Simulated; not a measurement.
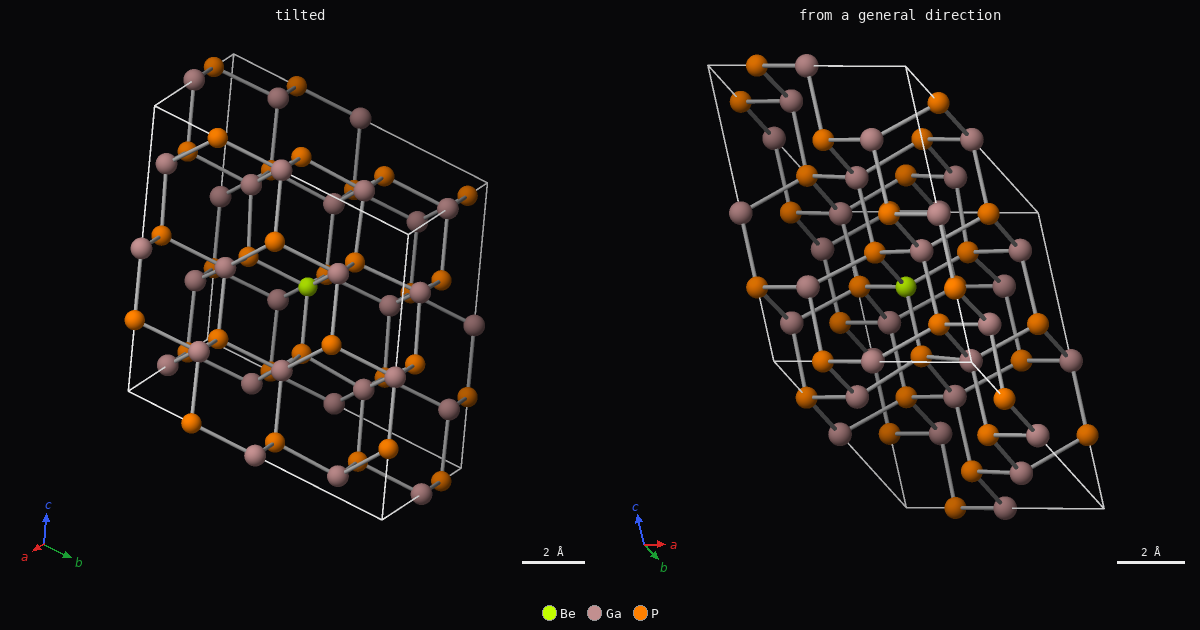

Ball-and-stick drawing of the structure, looking slightly off an axis and from a general direction. The frame is the supercell; atoms at its boundary are shown with their periodic copies. The host is GaP, in a cell of 32 sites, and the cell is neutral.

Question: Name the defect and give its surroundings.

Answer: Beryllium on a gallium site (a substitutional impurity). It is bonded to four P in a tetrahedral arrangement at about 2.2 Å.

Method used: DFT PBEsol, scalar-relativistic, plane waves, PAW. It ran with E_cut = 420 eV, a 2×2×2 k-point grid, Gaussian smearing of 0.02 eV, collinear spins.

Question: Does the defect leave unpaired spin?

Answer: Yes, a net moment of 1.0 μB per cell in this solution.

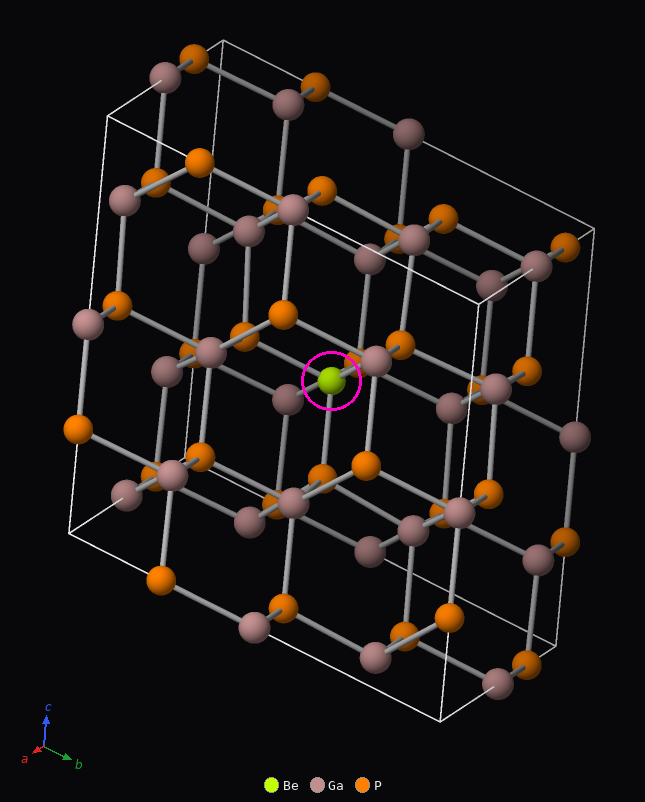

The same cell with a ring at the defect's site.

The atoms were relaxed in the host's cell with DFT PBEsol, scalar-relativistic, plane waves, PAW.

Timing: the PBEsol relaxation behind this (32 atoms in its input) took 41 s (wall time) on 8 threads of Arm Neoverse V2, with a peak memory of 2.3 GiB. The machine was shared, so the time is rough. The program was a development build.
